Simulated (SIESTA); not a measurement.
**GeSe: 7 runs along one coordinate**

System: GeSe (Pnma, 8 atoms in the cell).
Method: Kohn-Sham DFT of a periodic cell, AM05, PseudoDojo 0.4 standard, converted to PSML, no spin polarisation (SIESTA 5.4.2).

The 7 runs differ only in the geometry, by an even scaling of the cell at fixed fractional positions. The structure derives from an entry of the Crystallography Open Database.

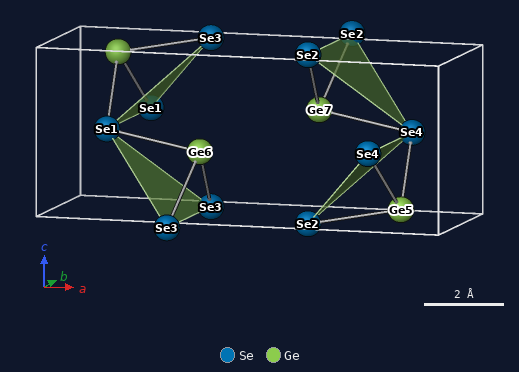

Figure 1. The structure of run 4 (polyhedral view of the cell of the calculation, seen slightly off an axis; polyhedra are completed across the faces of the cell; atoms are numbered from 1 in the order of the input). An atom can appear more than once, as a periodic image.

**Input of run 4**
```
SystemName                      GeSe
SystemLabel                     GeSe
NumberOfSpecies                 2
NumberOfAtoms                   8
%block ChemicalSpeciesLabel
  1  34 Se
  2  32 Ge
%endblock ChemicalSpeciesLabel

LatticeConstant                 1.0 Ang
%block LatticeVectors
    10.7900000000     0.0000000000     0.0000000000
     0.0000000000     3.8200000000     0.0000000000
     0.0000000000     0.0000000000     4.3800000000
%endblock LatticeVectors
AtomicCoordinatesFormat         Fractional
%block AtomicCoordinatesAndAtomicSpecies
     0.1480000000     0.2500000000     0.5030000000  1  Se
     0.6480000000     0.2500000000     0.9970000000  1  Se
     0.3520000000     0.7500000000     0.0030000000  1  Se
     0.8520000000     0.7500000000     0.4970000000  1  Se
     0.8790000000     0.2500000000     0.1060000000  2  Ge
     0.3790000000     0.2500000000     0.3940000000  2  Ge
     0.6210000000     0.7500000000     0.6060000000  2  Ge
     0.1210000000     0.7500000000     0.8940000000  2  Ge
%endblock AtomicCoordinatesAndAtomicSpecies

%block kgrid.MonkhorstPack
    3   0   0  0.0
    0   7   0  0.0
    0   0   6  0.0
%endblock kgrid.MonkhorstPack
XC.Functional                   GGA
XC.Authors                      AM05
PAO.BasisSize                   DZP
PAO.EnergyShift                 0.003 Ry
Mesh.Cutoff                     800 Ry
OccupationFunction              FD
ElectronicTemperature           0.05 eV
MaxSCFIterations                120
SCF.MustConverge                false
SCF.Mixer.Method                Pulay
SCF.Mixer.Weight                0.25
SCF.Mixer.History               8
SCF.DM.Tolerance                5.0e-05
SCF.H.Tolerance                 1.0e-03 eV
WriteForces                     true
Charge.Mulliken                 end
%block PAO.Basis
  Se 4
  n=4 0 2
    5.129 0.000
  n=4 1 2
    6.695 0.000
  n=3 2 2
    2.662 0.000
  n=4 2 1
    6.695
  Ge 4
  n=4 0 2
    5.960 0.000
  n=4 1 2
    8.147 0.000
  n=3 2 2
    3.189 0.000
  n=4 2 1
    8.147
%endblock PAO.Basis
```

Command:
```bash
siesta < GeSe.fdf > GeSe.out 2>&1
```

Run 5 differs from it as follows:
```diff
-    10.7900000000     0.0000000000     0.0000000000
-     0.0000000000     3.8200000000     0.0000000000
-     0.0000000000     0.0000000000     4.3800000000
+    10.8614590362     0.0000000000     0.0000000000
+     0.0000000000     3.8452987505     0.0000000000
+     0.0000000000     0.0000000000     4.4090074679
```

**Results, with one run withheld**

| run | volume per atom (Å³) | free energy per atom, from the lowest run given (meV) | pressure (GPa) | gap on the mesh (eV) |
| --- | --- | --- | --- | --- |
| 1 | 21.213 | 42.89 | 6.77 | 0.51 |
| 2 | 21.664 | 26.43 | 5.12 | 0.56 |
| 3 | 22.115 | 14.18 | 3.60 | 0.61 |
| 4 | 22.567 | 5.99 | 2.26 | 0.66 |
| 5 | 23.018 | ? | ? | ? |
| 6 | 23.469 | 0.00 | −0.11 | 0.74 |
| 7 | 23.921 | 1.82 | −1.13 | 0.78 |

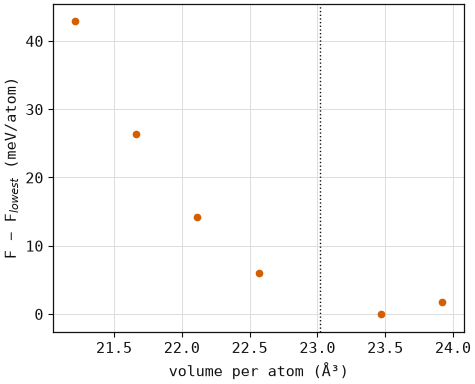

Figure 2. Free energy per atom of the runs given; the dotted line marks run 5.

Fit the runs given and predict run 5.

A cubic polynomial in V^(−2/3) (the Birch–Murnaghan form), fitted to the 6 runs given, misses them by at most 0.04 meV per atom. With x = V^(−2/3) − 0.12563 Å⁻², it reads F = 7.6072 + 4328 x + 6.0977e+05 x² − 1.9043e+06 x³ (meV per atom). At run 5 it gives 1.32 meV per atom, and the run itself gives 1.33. The slope of the fit gives a pressure −dF/dV of 1.04 GPa there, and the run prints 1.07 GPa. The fit has its minimum at 23.427 Å³ per atom, where V d²F/dV² gives 57.1 GPa. Cell shape and fractional positions are held, so this is the stiffness under even scaling; the relaxed bulk modulus wasn't computed and can be far lower in a crystal of layers, chains or molecules like this one. The gap on the mesh goes, without turning, from 0.51 eV in run 1 to 0.78 eV in run 7; run 5 has 0.70 eV. These are gaps of this functional on this mesh, which can miss the band edges; they aren't the measured gap.

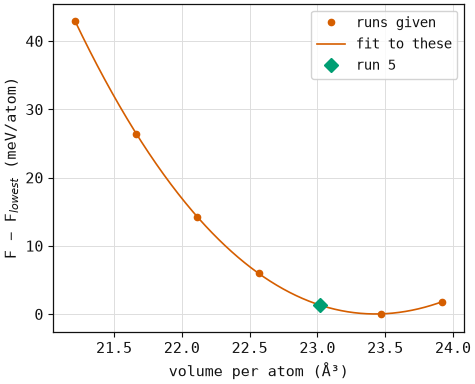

Figure 3. The fit and the withheld run.

**Some lines of the output (run 5)**
```
[...]
outcell: Cell volume (Ang**3)        :    184.1446
stepf: Fermi-Dirac step function
siesta: Etot    =    -22866.303784
siesta: FreeEng =    -22866.303789
        iscf     Eharris(eV)        E_KS(eV)     FreeEng(eV)     dDmax    Ef(eV) dHmax(eV)
siesta: E_KS(eV) =           -22866.8079
siesta: E_KS - E_eggbox =    -22866.8079
siesta: Etot    =    -22866.807938
siesta: FreeEng =    -22866.807964
siesta:         Fermi =      -4.359002
siesta: Cell volume =        184.144643 Ang**3
    Orbital volume contribution        =           7.558218 eV
```

Notes on the run: xc_check: WARNING: Pseudopotential generated with GGA PBEsol functional. Points of doubt noted for this run: mulliken charges of long orbitals. With a small basis of atomic orbitals these values can differ much from converged plane-wave results.

Run times: 7 timed runs behind this (AM05 single point; inputs of 8 atoms) needed 2.2 to 2.7 min of wall time each (median 2.5 min), on one thread of AMD EPYC 9R45 (Zen 5). Launch command of the longest: `siesta GeSe.fdf > GeSe.out 2>&1`. The hosts were shared, so the times are rough.
